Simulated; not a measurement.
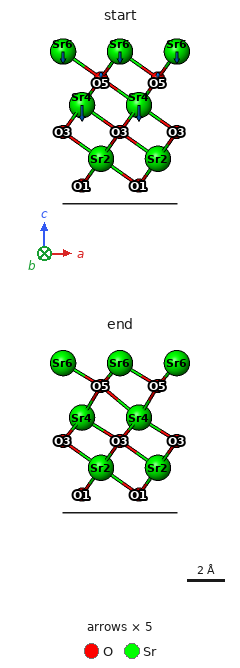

The structure of a slab of composition SrO (cut from the Fm-3m phase) before (top) and after (bottom) a constrained relaxation, at one scale. The blue arrows give the displacements, 5 times their true length.

A ball-and-stick model of the 2 × 2 repeat of the cell, outlined in the plane, without the vacuum, seen along the b axis.

Case: clean slab, lower half held. The slab is the (1 1 1) face of SrO. 3 atoms are held fixed.

Computed with DFT PBEsol, scalar-relativistic, plane waves, PAW. (plane-wave cutoff 420 eV; k-point mesh 9 × 9 × 1; occupations gaussian; smearing width 0.05 eV; no spin polarisation; dipole correction; atoms relaxed in a fixed cell; force threshold 0.03 eV/Å; at most 70 steps)

**Summarise the run.**

Sr4 moves most: 0.19 Å along the normal (−c). Largest moves by element: Sr 0.19 Å, O 0.08 Å. The lattice vectors keep their values. Some distances before and after: Sr4–O5 2.561 → 2.725 Å, Sr2–Sr4 3.622 → 3.470 Å, O5–Sr6 2.561 → 2.440 Å, O3–Sr4 2.561 → 2.457 Å. Among the angles between lasting bonds that change: Sr4–O5–Sr6 180.0° → 171.1°, O3–Sr4–O5 180.0° → 171.8°, Sr4–O5–Sr4 90.0° → 83.3°. Over 3 accepted moves (4 points after the start) the energy falls by 0.207 eV per cell of the calculation. The largest force component left free by the constraints goes from 1.4 to 0.027 eV/Å. 1 step only repeated the SCF at the same geometry.

Timing: the PBEsol relaxation behind this (6 atoms in its input) took 58 s (wall time) on one thread (processor not recorded). The program was a development build.
